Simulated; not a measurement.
The calculation's input:

```
crystal:
  lattice:
    - [3.9725052732, 0.0, -5.8307707879]
    - [-3.9725052732, 0.0, -5.8307707879]
    - [0.0, 8.6713334975, -2.915385394]
  atoms:
    - { symbol: Ba, position: [0.3291957855, 0.3291957855, 0.6666666667] }
    - { symbol: Ba, position: [0.1625291189, 0.1625291189, 0.3333333333] }
    - { symbol: Ba, position: [0.9958624522, 0.9958624522, 0.0] }
    - { symbol: Ba, position: [0.8291957855, 0.8291957855, 0.6666666667] }
    - { symbol: Ba, position: [0.6625291189, 0.6625291189, 0.3333333333] }
    - { symbol: Ba, position: [0.4958624522, 0.4958624522, 0.0] }
    - { symbol: Ti, position: [0.8211043004, 0.3211043004, 0.6666666667] }
    - { symbol: Ti, position: [0.6544376337, 0.1544376337, 0.3333333333] }
    - { symbol: Ti, position: [0.4877709671, 0.9877709671, 1.0] }
    - { symbol: Ti, position: [0.3211043004, 0.8211043004, 0.6666666667] }
    - { symbol: Ti, position: [0.1544376337, 0.6544376337, 0.3333333333] }
    - { symbol: Ti, position: [0.9877709671, 0.4877709671, 1.0] }
    - { symbol: O, position: [0.6772869818, 0.1772869818, 0.8277415602] }
    - { symbol: O, position: [0.5106203151, 0.0106203151, 0.4944082269] }
    - { symbol: O, position: [0.3439536484, 0.8439536484, 0.1610748936] }
    - { symbol: O, position: [0.1772869818, 0.6772869818, 0.8277415602] }
    - { symbol: O, position: [0.0106203151, 0.5106203151, 0.4944082269] }
    - { symbol: O, position: [0.8439536484, 0.3439536484, 0.1610748936] }
    - { symbol: O, position: [0.7578244285, 0.2578244285, 0.5055917731] }
    - { symbol: O, position: [0.5911577619, 0.0911577619, 0.1722584398] }
    - { symbol: O, position: [0.4244910952, 0.9244910952, 0.8389251064] }
    - { symbol: O, position: [0.2578244285, 0.7578244285, 0.5055917731] }
    - { symbol: O, position: [0.0911577619, 0.5911577619, 0.1722584398] }
    - { symbol: O, position: [0.9244910952, 0.4244910952, 0.8389251064] }
    - { symbol: O, position: [0.5913051704, 0.5913051704, 0.6666666667] }
    - { symbol: O, position: [0.4246385037, 0.4246385037, 0.3333333333] }
    - { symbol: O, position: [0.2579718371, 0.2579718371, 1.0] }
    - { symbol: O, position: [0.0913051704, 0.0913051704, 0.6666666667] }
    - { symbol: O, position: [0.9246385037, 0.9246385037, 0.3333333333] }
    - { symbol: O, position: [0.7579718371, 0.7579718371, 1.0] }
basis:
  ecutwfc: 420
  xc_grid: 2
kpoints:
  mp_grid: { grid: [2, 2, 2], shift: [0.5, 0.5, 0.5] }
hamiltonian:
  xc: pbe
scf:
  occupations: { method: gaussian, width: 0.02 }
output:
  forces: true
  stress: true
  eigenvalues: true
  write_density: true
  write_potential: true
  elf: true
  volumetric_format: npy
```

Command:

```sh
dft run input.yaml --threads 8 --pin off --max-ram 16384MiB --backend cpu --events-out ev --progress --plain --runs-dir out
```

Space group Amm2; a structure from a database of computed crystals, not necessarily the ambient phase; computed without spin polarisation.

Computed with DFT PBE, scalar-relativistic, plane waves, PAW.

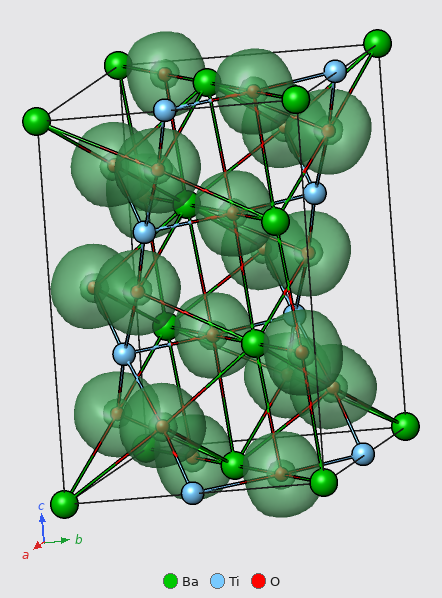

BaTiO3. Isosurface of the electron localisation function at 0.65 (green), seen slightly off an axis. Only the valence region is drawn (cores and ρ < 0.01 e/Å³ removed). Sticks mark near contacts.

Core electrons are frozen (PAW), and the valence fields are smoothed inside the atomic spheres.

Q: Identify the bonds, lone pairs and shells in this picture.

A: The ELF exceeds this value in 18 regions wrapped around O (the valence shell of each), counted in one cell of 30 atoms. Regions shared between cells count once.

Values along the shortest contacts:
Ti–O (1.85 Å): the ELF peaks at about 0.80 in the valence shell of O, 0.6 Å from its nucleus, and is about 0.25 at the midpoint (no localised pair shows between them). Ba–O (2.77 Å): the ELF is about 0.15 at the midpoint (a largely ionic contact).

Q: Does the calculation make it a metal, or give it a gap?

A: It is gapped, with a Kohn–Sham gap of 2.6 eV on the k-point mesh, an upper bound to the gap of this method.

Run time: the PBE single point behind this (30 atoms in its input) needed 2.6 s on 8 threads of Intel Xeon 6975P-C (Granite Rapids), with a peak memory of 1.2 GiB. The host was shared, and the program was a development build.
